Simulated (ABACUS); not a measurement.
## A series of single points on SrCl2

System: SrCl2 (Fm-3m, 3 atoms in the cell).
Method: Kohn-Sham DFT of a periodic cell, PBEsol, PseudoDojo NC SR 0.4.1 PBEsol standard, no spin polarisation (ABACUS 3.10.1).

The 7 runs differ only in the geometry, by an even scaling of the cell at fixed fractional positions. The structure derives from an entry of the Crystallography Open Database.

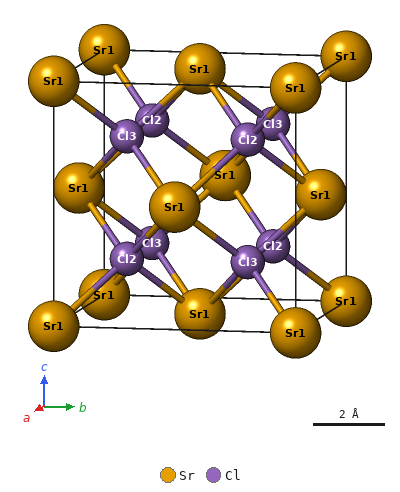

Figure 1. The structure of run 4 (ball-and-stick view of the cell 4 times as large as that of the calculation, set on its symmetry axes, seen slightly off an axis; atoms are numbered from 1 in the order of the input). An atom can appear more than once, as a periodic image.

### Input file of run 4
```
INPUT_PARAMETERS
suffix              SrCl2
calculation         scf
basis_type          pw
pseudo_dir          ./
symmetry            1
dft_functional      pbesol
ecutwfc             68
pseudo_rcut         7
nspin               1
nbands              16
ks_solver           dav
smearing_method     fd
smearing_sigma      0.00367493
scf_thr             1e-08
scf_nmax            100
mixing_type         broyden
mixing_beta         0.7
cal_force           1
cal_stress          1
kpar                4
```

### File STRU of run 4
```
ATOMIC_SPECIES
Sr 87.6200 Sr.upf
Cl 35.4500 Cl.upf

LATTICE_CONSTANT
1.8897261246

LATTICE_VECTORS
0.0000000000 3.4883500000 3.4883500000
3.4883500000 0.0000000000 3.4883500000
3.4883500000 3.4883500000 0.0000000000

ATOMIC_POSITIONS
Direct

Sr
0.0
1
0.0000000000 0.0000000000 0.0000000000 1 1 1

Cl
0.0
2
0.7500000000 0.7500000000 0.7500000000 1 1 1
0.2500000000 0.2500000000 0.2500000000 1 1 1
```

### File KPT of run 4
```
K_POINTS
0
Gamma
7 7 7 0 0 0
```

Command:
```bash
OMP_NUM_THREADS=1 mpirun -np 4 abacus > log
```

Run 5 differs from it as follows:
```diff
-0.0000000000 3.4883500000 3.4883500000
-3.4883500000 0.0000000000 3.4883500000
-3.4883500000 3.4883500000 0.0000000000
+0.0000000000 3.5114523289 3.5114523289
+3.5114523289 0.0000000000 3.5114523289
+3.5114523289 3.5114523289 0.0000000000
```

### Results, with one run withheld

| run | volume per atom (Å³) | free energy per atom, from the lowest run given (meV) | pressure (GPa) | gap on the mesh (eV) |
| --- | --- | --- | --- | --- |
| 1 | 26.601 | 3.03 | 1.29 | 5.41 |
| 2 | 27.167 | 0.04 | 0.41 | 5.33 |
| 3 | 27.733 | 0.00 | −0.38 | 5.25 |
| 4 | 28.299 | 2.58 | −1.08 | 5.18 |
| 5 | 28.865 | ? | ? | ? |
| 6 | 29.431 | 14.53 | −2.27 | 5.03 |
| 7 | 29.997 | 23.41 | −2.76 | 4.96 |

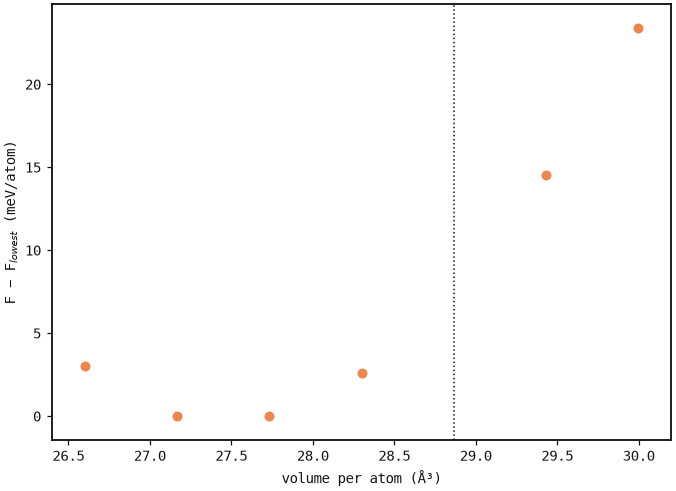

Figure 2. Free energy per atom of the runs given; the dotted line marks run 5.

What should run 5 give?

A cubic polynomial in V^(−2/3) (the Birch–Murnaghan form), fitted to the 6 runs given, misses them by under 0.01 meV per atom. With x = V^(−2/3) − 0.10803 Å⁻², it reads F = 1.739 − 2233 x + 6.0003e+05 x² + 1.56e+06 x³ (meV per atom). At run 5 it gives 7.51 meV per atom, and the run itself gives 7.51. The slope of the fit gives a pressure −dF/dV of −1.70 GPa there, and the run prints −1.71 GPa. The fit has its minimum at 27.456 Å³ per atom, where V d²F/dV² gives 38.1 GPa: the bulk modulus at this level, since symmetry fixes the shape and the positions. The gap on the mesh goes, without turning, from 5.41 eV in run 1 to 4.96 eV in run 7; run 5 has 5.10 eV. These are gaps of this functional on this mesh, which can miss the band edges; they aren't the measured gap.

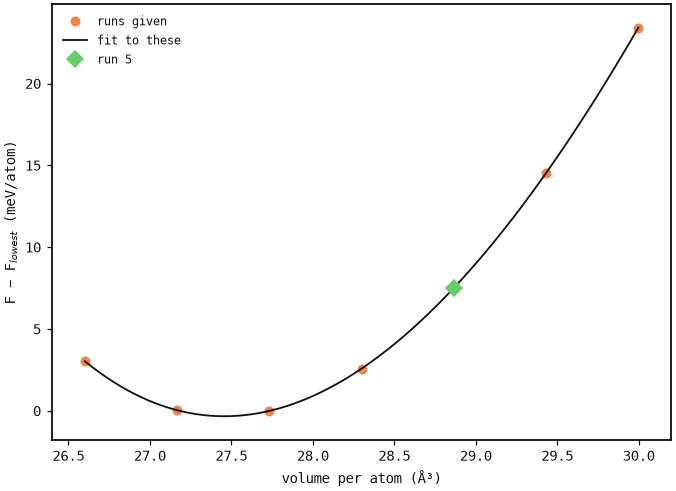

Figure 3. The fit and the withheld run.

### Some lines of the output (run 5)
```
[...]
                             Volume (A^3) = 86.5944
 E_Fermi        0.4655691296         6.3343929753
 E_Fermi        0.4701494589         6.3967115527
 E_Fermi        0.4738421771         6.4469535618
 E_Fermi        0.4790293125         6.5175281595
 E_Fermi        0.4802742309         6.5344661423
 E_Fermi        0.4807580697         6.5410491069
 E_Fermi        0.4807614452         6.5410950338
 E_KS(sigma->0) -134.3863604682      -1828.4202358501
 E_Fermi        0.4807606096         6.5410836645
 final etot is -1828.4202359 eV
 EFERMI = 6.5410836645 eV
 TOTAL-PRESSURE: -17.075167 KBAR
 !FINAL_ETOT_IS -1828.4202358500842820 eV
```

Wall time of the runs with 3 atoms in the input: PBEsol equation of state (6 runs), 8 to 11 s each on 4 MPI ranks of Intel Xeon 6975P-C (Granite Rapids); PBEsol single point, 28 s on 4 MPI ranks of Intel Xeon Platinum 8259CL (Skylake/Cascade Lake). This isn't a like-for-like benchmark. The hosts were shared with other jobs.
